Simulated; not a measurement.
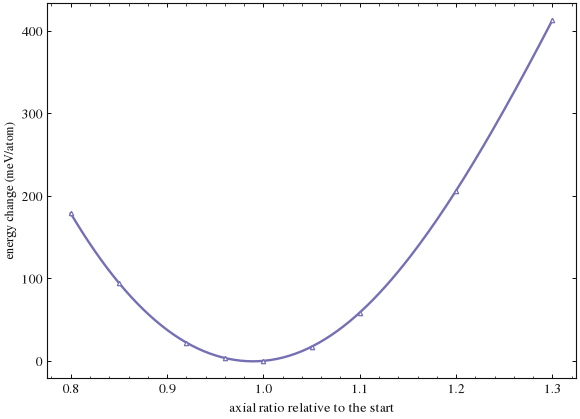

The plot gives the computed energy change against relative axial ratio for TiAl, space group P-6m2 (No. 187).

The given structure:
```yaml
crystal:
  lattice:
    - [2.86726, 0.00000, 0.00000]
    - [-1.43363, 2.48312, 0.00000]
    - [0.00000, 0.00000, 4.67808]
  atoms:
    - { symbol: Ti, position: [0.00000, 0.00000, 0.00000] }
    - { symbol: Al, position: [0.33333, 0.66667, 0.50000] }
```

Method: deformation of a crystal at fixed volume, lengths along the axis scaled against those across it, fractional coordinates fixed, by plane-wave density functional theory with PAW datasets, free energies less that of the undisturbed cell, pressure positive in compression; scalar-relativistic. Level: PBEsol, no spin polarisation.

wave cutoff 420 eV; k mesh 24×24×12; occupations Gaussian; smearing width 0.15 eV; k shift (0, 0, 0) (mesh steps); start as given; path axial; axis direction (0, 0, 1) (Cartesian unit vector).

From this curve and the settings, what does the calculation give for the pressure at the same points?

The pressure goes from 1.917 GPa at relative axial ratio 0.80 to 2.467 GPa at 1.30, not monotonically, with a low of −3.110 GPa at 1.05, and changes sign near 0.86 and 1.23.

```
axial ratio relative to the start  pressure (GPa)
                             0.80           1.917
                             0.85           0.359
                             0.92          -1.472
                             0.96          -2.264
                             1.00          -2.826
                             1.05          -3.110
                             1.10          -2.841
                             1.20          -0.886
                             1.30           2.467
```

Note: reference crystal is not relaxed; the atomic fractions, and in a volume scan the shape, are frozen while scaling, which makes layered, chain and framework solids too stiff.

Timing: 9 of the runs behind this (PBEsol single point; inputs of 2 atoms) took 11 to 41 s of wall time each (median 29 s), on one thread of AMD EPYC 7R43 (Zen 3) or Intel Xeon at 2.5 GHz (Skylake/Cascade Lake). Launch command: `dft run input.yaml --threads 1 --pin off --max-ram 2560MiB --backend cpu --events-out ev --progress --plain --runs-dir out`. The hosts were shared, and the program was a development build.
